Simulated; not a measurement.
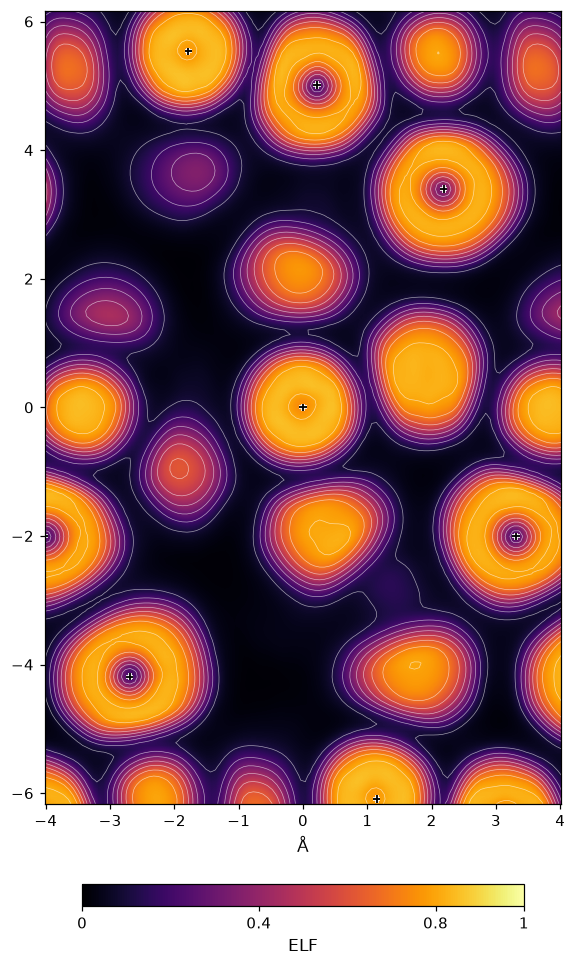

The ELF on a plane through atoms (crosses mark nuclei in the plane).

All numbers below come from an electronic-structure code, DFT PBE, scalar-relativistic, plane waves, PAW.

Candidates:
A. Si31Pb (cell with a defect), a = 9.47 Å, b = 9.47 Å, c = 9.47 Å, α = 109.47°, β = 109.47°, γ = 109.47°. 
B. HfO2, a = 6.78 Å, b = 7.33 Å, c = 7.33 Å, α = 90.57°, β = 116.24°, γ = 116.24°. Space group P2₁/c; a cell that goes back to a database of computed crystals (as listed there, or changed since), not necessarily the ambient phase.
C. Hf7SnO16 (cell with a defect), a = 6.78 Å, b = 7.33 Å, c = 7.33 Å, α = 90.57°, β = 116.24°, γ = 116.24°. 

### Which system is this?

Candidate B: HfO2 on the (110) plane of the calculation cell, which holds Hf and O. Hf–O (2.07 Å): the ELF peaks at about 0.85 in the valence shell of O, 0.6 Å from its nucleus, and drops to about 0.20 between the two atoms; no shared electron pair shows on this line.

Wall-clock times: PBE single point (24 atoms), 1.7 s; PBE relaxation (2 runs, 24 to 32 atoms), 6.5 to 14 s each. They ran on 8 threads of Intel Xeon 6975P-C (Granite Rapids). This isn't a like-for-like benchmark. The hosts were shared with other jobs. The program was a development build.
